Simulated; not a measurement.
SnO

The calculation's input:

```
crystal:
  lattice:
    - [3.81369522, 0.0, 0.0]
    - [0.0, 3.81369522, 0.0]
    - [0.0, 0.0, 4.8869133]
  atoms:
    - { symbol: Sn, position: [0.5, 0.0, 0.76462614] }
    - { symbol: Sn, position: [0.0, 0.5, 0.23537386] }
    - { symbol: O, position: [0.0, 0.0, 0.0] }
    - { symbol: O, position: [0.5, 0.5, 0.0] }
hamiltonian:
  xc: pbesol
  pseudopotentials: { kind: paw }
kpoints:
  mp_grid: { grid: [7, 7, 6] }
scf:
  occupations: { method: fermi_dirac, width: 0.05 }
output:
  forces: true
  stress: true
  eigenvalues: true
  write_density: true
  write_potential: true
  elf: true
  volumetric_format: npy
relax:
  f_tol: 0.01
  max_steps: 40
  cell: { stress_tol: 0.05 }
```

Launched as:

```sh
dft run input.yaml --threads 2 --pin off --max-ram 5632MiB --backend cpu --events-out ev --progress --plain --runs-dir out
```

Below, planes, directions and counts refer to the conventional cell (a = 3.81 Å, b = 3.81 Å, c = 4.75 Å, α = 90.00°, β = 90.00°, γ = 90.00°).

The fields are those of the run's last geometry, not of the input's.

Space group P4/nmm; a cell that goes back to a database of computed crystals (as listed there, or changed since), not necessarily the ambient phase.

Theory: Kohn-Sham DFT of a periodic cell, PBEsol, built-in PAW.

> Predict the valence pseudo-density and electron localisation function between the atoms.

Sn–O (2.22 Å): ρ at the midpoint is about 0.48 e/Å³; the ELF peaks at about 0.85 in the valence shell of O, 0.6 Å from its nucleus, and is about 0.20 at the midpoint: no shared electron pair shows on this line.

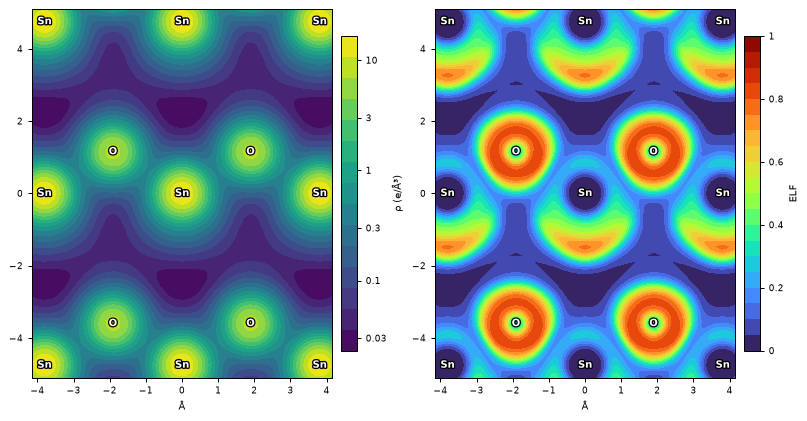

Computed valence pseudo-density and electron localisation function on the (010) plane of the conventional cell, in this order. 

Core electrons are frozen (PAW), and the valence fields are smoothed inside the atomic spheres.

The PBEsol cell relaxation behind this (4 atoms in its input) took 15 s of wall time on 2 threads of AMD EPYC 7R43 (Zen 3), with a peak memory of 0.45 GiB. The host was shared, so the time is rough. The program was a development build.
